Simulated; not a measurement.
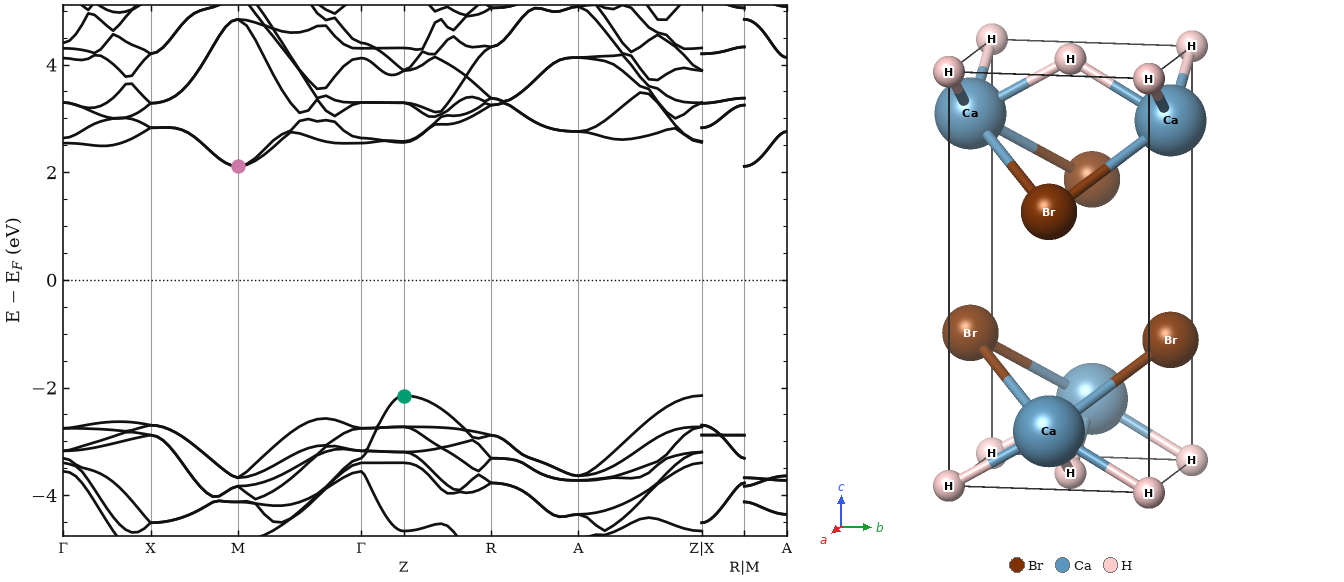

Write a caption that states what the plot shows.

Band structure of CaHBr, space group P4/nmm (No. 129), 6 atoms in the cell (a = 3.858 Å, c = 7.911 Å (tetragonal axes)), beside the structure. Computed with an electronic-structure code: r2SCAN, built-in PAW, no spin polarisation, no spin-orbit coupling, 7×7×4 k mesh, 500 eV cutoff. Energies are counted from the Fermi level.

The bands leave a gap. The gap along this path is 4.26 eV and indirect, from the valence-band top at Z to the conduction-band bottom at M; the smallest direct gap is 4.70 eV, at Z. The top valence level at Z is a single band, not degenerate (spin aside). The top valence band spans 1.6 eV and the lowest conduction band 1.2 eV. The direct gaps are 6.13 eV at R, 5.79 eV at M and 5.30 eV at Γ.

Spin-orbit coupling is left out, which matters for Br. The PAW data sets were made with another functional. LDA, GGA and most meta-GGA functionals understate gaps.

Time and hardware: a run of the r2SCAN band structure behind this (6 atoms in its input) took 52 s of wall time on 2 threads of Intel Xeon at 2.5 GHz (Skylake/Cascade Lake), with a peak memory of 0.71 GiB. The host was shared with other jobs. The program was a development build.
